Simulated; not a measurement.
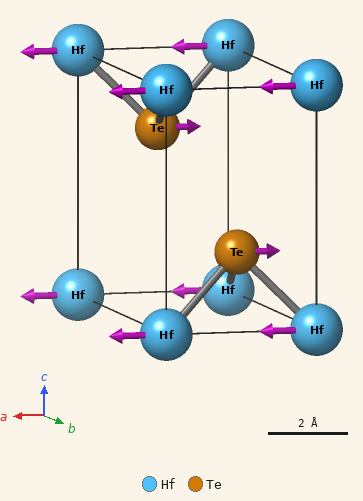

One vibrational mode of crystalline HfTe2 at the zone centre. Displacements are drawn as purple arrows; their common scale and sign are arbitrary. A ball-and-stick model of the cell of the calculation, seen from a free direction.

These are results of DFT PBEsol, scalar-relativistic, plane waves, PAW, not measurements.

Input
```yaml
crystal:
  lattice:
    - [3.871867479, 0.0, 0.0]
    - [-1.9359337395, 3.3531355969, 0.0]
    - [0.0, 0.0, 6.6303914717]
  atoms:
    - { symbol: Hf, position: [0.0, 0.0, 0.0] }
    - { symbol: Te, position: [0.3333333333, 0.6666666667, 0.269381432] }
    - { symbol: Te, position: [0.6666666667, 0.3333333333, 0.730618568] }
basis:
  ecutwfc: 420
kpoints:
  mp_grid: { grid: [12, 12, 6] }
hamiltonian:
  xc: pbesol
scf:
  occupations: { method: fermi_dirac, width: 0.15 }
output:
  eigenvalues: true
phonons:
  method: dfpt
  eigenvectors: true
```

Command:
```bash
dft run input.yaml --threads 1 --pin off --max-ram 4096MiB --backend cpu --events-out ev --progress --plain --runs-dir out
```

The frequencies depend somewhat on the k-mesh and the smearing.

### Describe the mode and give its frequency.

This is the E_u mode (doubly degenerate; one member of the set is drawn) at 108 cm⁻¹, optical level 2 of 4, counted from below, infrared-active by symmetry. The Hf sublattice moves against the Te sublattice, along a; the kinetic energy is shared as Hf 59 %, Te 41 %. In this calculation the crystal has no gap, so free carriers would screen its infrared response.

The PBEsol phonon run behind this needed 5.5 min of wall time on one thread of Arm Neoverse V2, with a peak memory of 2.4 GiB. The host was shared, so the time is rough. The program was a development build.
